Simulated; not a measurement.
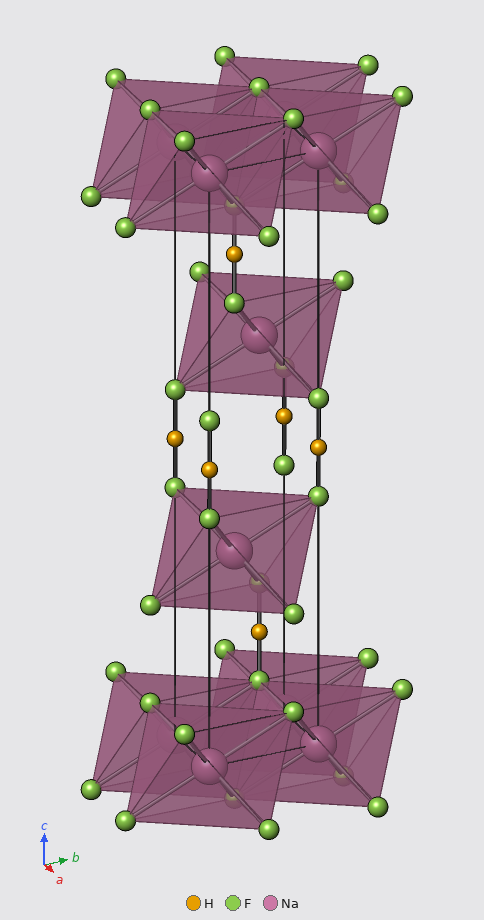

The image is a polyhedral drawing of a crystal, viewed slightly off an axis. Thin lines show the drawn cell (a repeat of the simulation cell), with boundary atoms drawn in all their periodic places. A few atoms beyond the faces are included.

NaHF$_{2}$, a = 3.396 Å, b = 3.425 Å, c = 13.708 Å, α = 90.00°, β = 90.00°, γ = 120.87°. Strictly the space group is P-1 (No. 2, within 0.01 Å). It is a distorted form of a rhombohedral (trigonal R) structure, space group R-3m (No. 166) within 0.25 Å: delafossite (3R) type. The structure was taken from a structure as deposited in the Crystallography Open Database. The cell was then strained or its atoms displaced on purpose. It was run through an electronic-structure code as a DFT input.

This one geometry was computed with an electronic-structure code (DFT, plane waves, PAW) at three levels of theory: HSE06, r2SCAN and PBE.

> Which level gives the highest pressure at this volume, and what does that say about its equilibrium volume?

Highest: PBE (3.6 GPa), which points to the largest equilibrium volume. Lowest, with the smallest volume: r2SCAN (0.6 GPa). Levels within 0.5 GPa of each other can't be told apart.

> How does the band gap change with the level of theory?

PBE: a gap of 7.12 eV, indirect; r2SCAN: a gap of 7.86 eV, indirect; HSE06: a gap of 9.31 eV, direct.

> Collect the results in a table.

| level | cutoff (eV) | k-mesh of the run's cell | gap (eV) | pressure (GPa) |
| --- | --- | --- | --- | --- |
| HSE06 | 420 | 6×6×6 | 9.31 | 1.4 |
| r2SCAN | 500 | 8×8×8 | 7.86 | 0.6 |
| PBE | 420 | 8×8×8 | 7.12 | 3.6 |

Gaps are taken on the k-mesh or band path of each run.

Wall times with 4 atoms in the input: PBE single point, 2.8 s; r2SCAN single point, 7.3 s; HSE06 single point, 57 s. They ran on 4 threads of Arm Neoverse V1. Launch command: `dft run input.yaml --threads 4 --pin off --max-ram 4608MiB --backend cpu --events-out ev --progress --plain --runs-dir out`. The times give a sense of scale, and aren't a controlled comparison. The hosts were shared, and the program was a development build.
